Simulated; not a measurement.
System: Li2ZrN2.

```
Li Zr N
1.0
     3.27324    0.00000    0.00000
    -1.63662    2.83471    0.00000
     0.00000    0.00000    5.41106
Li Zr N
2 1 2
Direct
  0.66667 0.33333 0.38482
  0.33333 0.66667 0.61518
  0.00000 0.00000 0.00000
  0.66667 0.33333 0.77642
  0.33333 0.66667 0.22358
```

Space group P-3m1; a cell that goes back to a database of computed crystals (as listed there, or changed since), not necessarily the ambient phase; started from the database structure prototype, which need not be the ambient phase.

Method: DFT, r2SCAN+rVV10, plane waves, PAW.

> What will maps of the valence pseudo-density and electron localisation function show?

Li–N (2.08 Å): ρ at the midpoint is about 0.35 e/Å³; the ELF peaks at about 0.85 in the valence shell of N, 0.7 Å from its nucleus, and falls to about 0 next to Li: an ionic contact with no shared pair.

> Does the calculation give a band gap?

It is gapped, with a Kohn–Sham gap of 2.1 eV at the computed k-points (the band edges may lie off the mesh, which would make the gap smaller).

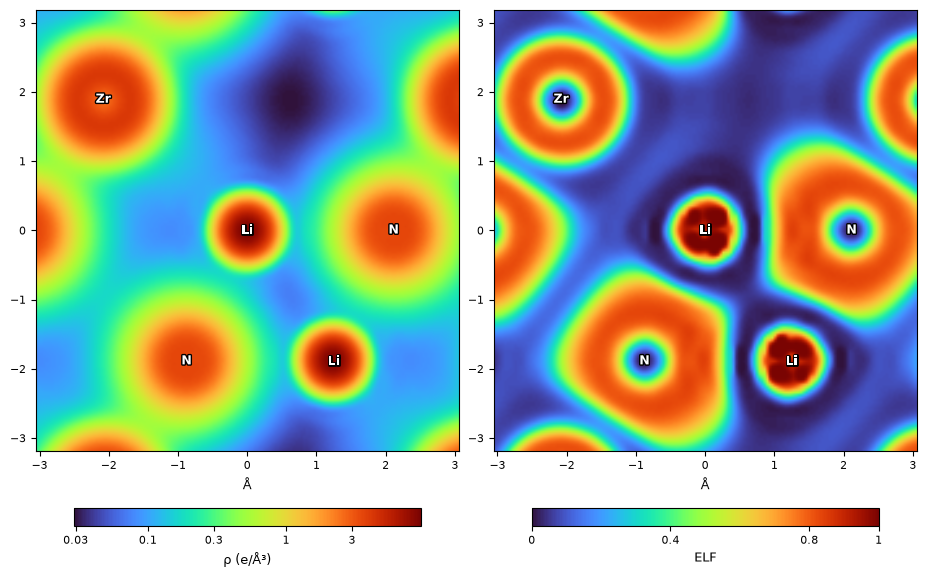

Computed valence pseudo-density and electron localisation function on the (110) plane of the conventional cell, in this order. 

In a PAW calculation such maps are meaningful between the atoms, not at the nuclei.

The r2SCAN+rVV10 relaxation behind this (5 atoms in its input) took 31 s of wall time on 2 threads of Arm Neoverse V2, with a peak memory of 0.55 GiB. Command: `dft run input.yaml --threads 2 --pin off --max-ram 2211MiB --backend cpu --events-out ev --progress --plain --runs-dir out`. The host was shared, so the time is rough. The program was a development build.
